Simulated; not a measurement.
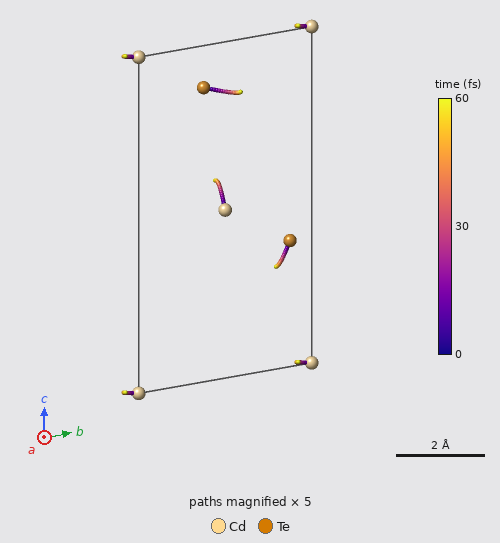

Molecular dynamics of a 4-atom cell of CdTe (set up in F-43m), 60 fs long. Dots mark each atom's position at evenly spaced times, coloured by time; spheres stand at the starting positions. The excursions are magnified 5 times. Seen along the a axis in the reduced simulation cell.

The calculation used DFT, PBE, PAW with the program's default frozen-core files, scalar-relativistic. Run with plane-wave cutoff 420 eV; k-point mesh 3 × 5 × 5; Fermi-Dirac smearing 0.08 eV; constant energy (NVE); velocities drawn for 800 K; time step 3 fs.

The input:
```yaml
crystal:
  lattice:
    - [0.0, 6.5642271124, 6.5642271124]
    - [3.2821135562, 0.0, 3.2821135562]
    - [3.2821135562, 3.2821135562, 0.0]
  atoms:
    - { symbol: Cd, position: [0.0, 0.0, 0.0] }
    - { symbol: Cd, position: [0.5, 0.0, 0.0] }
    - { symbol: Te, position: [0.375, 0.75, 0.75] }
    - { symbol: Te, position: [0.875, 0.75, 0.75] }
kpoints:
  mp_grid: { grid: [3, 5, 5] }
scf:
  occupations: { method: fermi_dirac, width: 0.08 }
hamiltonian:
  xc: pbe
  pseudopotentials: { kind: paw }
output:
  forces: true
  stress: true
md:
  timestep: 3.0
  n_steps: 20
  ensemble: nve
  temperature: 800
  initial_velocities: maxwell_boltzmann
  seed: 623386
```

Command:
```bash
dft run input.yaml --threads 2 --pin off --max-ram 4096MiB --backend cpu --events-out ev --progress --plain --runs-dir out
```

Q: How do the atoms move?

A: In the second half of the run the atoms are, in the root-mean-square, this far from where they began (common drift taken out): Te 0.14 Å, Cd 0.11 Å. The run lasts only 60 fs, too short to tell vibration from diffusion. With so few atoms the kinetic temperature swings widely, between 80 and 800 K; its mean in the second half is 210 K. The first frame carries almost no forces, so kinetic energy first flows into potential energy: the temperature drops from 800 to 85 K within 57 fs, and without a thermostat its mean stays below the start. The potential energy still changes at the end, so equilibrium isn't shown. The potential energy in the second half lies on average 57.3 meV per atom above the first frame. The mean pressure there is 1.7 GPa. The total energy stays between −0.0012 and 0.11 meV per atom of its start. A straight-line fit has a slope that amounts to +0.14 meV per atom over 60 fs (0.3 % of the mean kinetic energy), and the ripple about it is under 0.1 % of the kinetic energy's fluctuation. With a drift under 2 % and a ripple under 7 %, the integration is accurate.

Cost: 91 s on 2 threads of AMD EPYC 7R13 Processor (Zen 3), on a shared host, peak memory 0.66 GiB.
